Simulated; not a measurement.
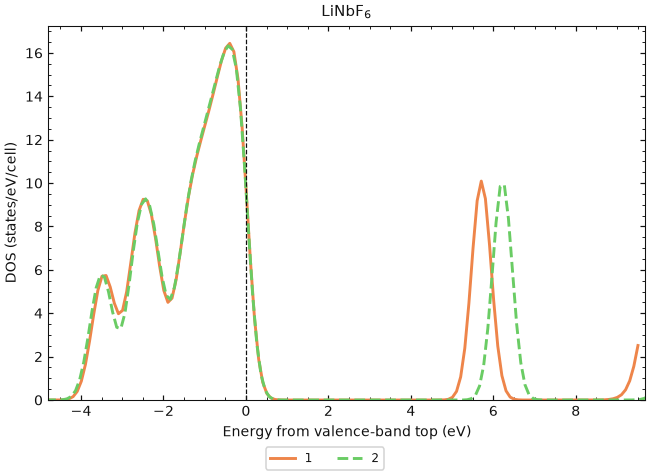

Total densities of states of LiNbF6, space group R-3 (No. 148), 8 atoms in the primitive cell, relaxed with r2SCAN (a = 5.207 Å, c = 13.610 Å (hexagonal axes)), by two methods on the same cell. The DOS curves are built from the levels of the k mesh with Gaussians 0.55 eV wide, which also blur the band edges; ripples of that width can come from the mesh. Each is counted from its own valence-band top.

> Which curve is which? The methods: r2SCAN, PBE.

1 is PBE; 2 is r2SCAN. PBE gives a gap of 5.62 eV and r2SCAN gives a gap of 6.13 eV.

Settings. PBE: built-in PAW set, no spin polarisation, no spin-orbit coupling, 6×6×6 k mesh, 420 eV cutoff, Fermi-Dirac smearing of 0.02 eV. r2SCAN: built-in PAW set, no spin polarisation, no spin-orbit coupling, 6×6×6 k mesh, 500 eV cutoff, fixed occupations.

Gaps are the smallest over all k points computed. The cell is at 4 GPa in PBE and −0 GPa in r2SCAN. LDA, GGA and most meta-GGA functionals understate gaps. The cell comes from a database of computed structures, and whether it is the stable form of this composition wasn't checked. r2SCAN: the PAW data sets were made with another functional.

Wall time of the runs with 8 atoms in the input: PBE band structure, 7 s; r2SCAN single point, 7.6 s. They ran on 4 threads of Arm Neoverse V1. Launch command: `dft run input.yaml --threads 4 --pin off --max-ram 5529MiB --backend cpu --events-out ev --progress --plain --runs-dir out`. Each time covers all that its run computed. The hosts were shared, and the program was a development build.
